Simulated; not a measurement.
Consider TiPbO3.

Input file:

```
crystal:
  lattice:
    - [3.8475204416, 0.0, 0.0]
    - [0.0, 3.8475204416, 0.0]
    - [0.0, 0.0, 4.0379132057]
  atoms:
    - { symbol: Ti, position: [0.5, 0.5, 0.5] }
    - { symbol: Pb, position: [0.0, 0.0, 0.0] }
    - { symbol: O, position: [0.5, 0.0, 0.5] }
    - { symbol: O, position: [0.5, 0.5, 0.0] }
    - { symbol: O, position: [0.0, 0.5, 0.5] }
basis:
  ecutwfc: 420
kpoints:
  mp_grid: { grid: [8, 8, 8] }
hamiltonian:
  xc: pbe
scf:
  occupations: { method: gaussian, width: 0.02 }
output:
  forces: true
  stress: true
  eigenvalues: true
  write_density: true
  write_potential: true
  elf: true
  volumetric_format: npy
relax:
  adjacent_minimum: "off"
  f_tol: 0.008
  max_steps: 40
  cell: { stress_tol: 0.015, fix: [a, b, gamma] }
```

Launched as:

```sh
dft run input.yaml --threads 1 --pin off --max-ram 2560MiB --backend cpu --events-out ev --progress --plain --runs-dir out
```

Below, planes, directions and counts refer to the conventional cell (a = 3.85 Å, b = 3.85 Å, c = 4.08 Å, α = 90.00°, β = 90.00°, γ = 90.00°).

The fields are those of the relaxed geometry.

Space group P4/mmm; a structure from a database of computed crystals, not necessarily the ambient phase; changed on purpose from its base cell (biaxial strain in the a-b plane, c and atoms relaxed: -3.0 %); computed pressure about 7 GPa in this cell; computed without spin polarisation.

Theory: DFT PBE, scalar-relativistic, plane waves, PAW.

Question: What will maps of the valence pseudo-density and electron localisation function show?

Answer: Ti–O (1.92 Å): ρ is about 0.76 e/Å³ halfway; the ELF peaks at about 0.85 in the valence shell of O, 0.6 Å from its nucleus, and is about 0.20 at the midpoint: no localised pair shows between them.

Question: Metal or insulator at this level of theory?

Answer: It is gapped, with a Kohn–Sham gap of 1.5 eV at the computed k-points (the band edges may lie off the mesh, which would make the gap smaller).

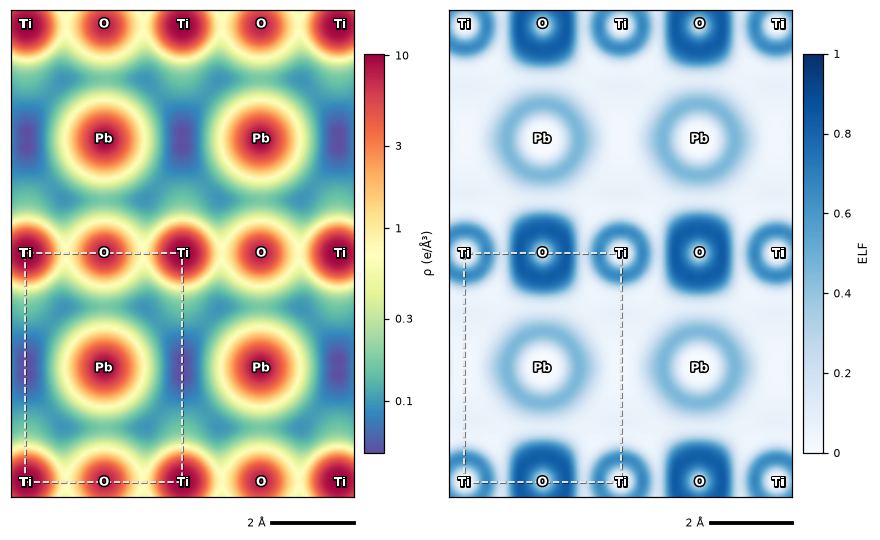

Computed valence pseudo-density and electron localisation function on the (101̄) plane of the conventional cell, in this order. 

A run of the PBE cell relaxation behind this (5 atoms in its input) took 46 s (wall time) on one thread of Arm Neoverse V2, with a peak memory of 0.41 GiB. The host was shared, and the program was a development build.
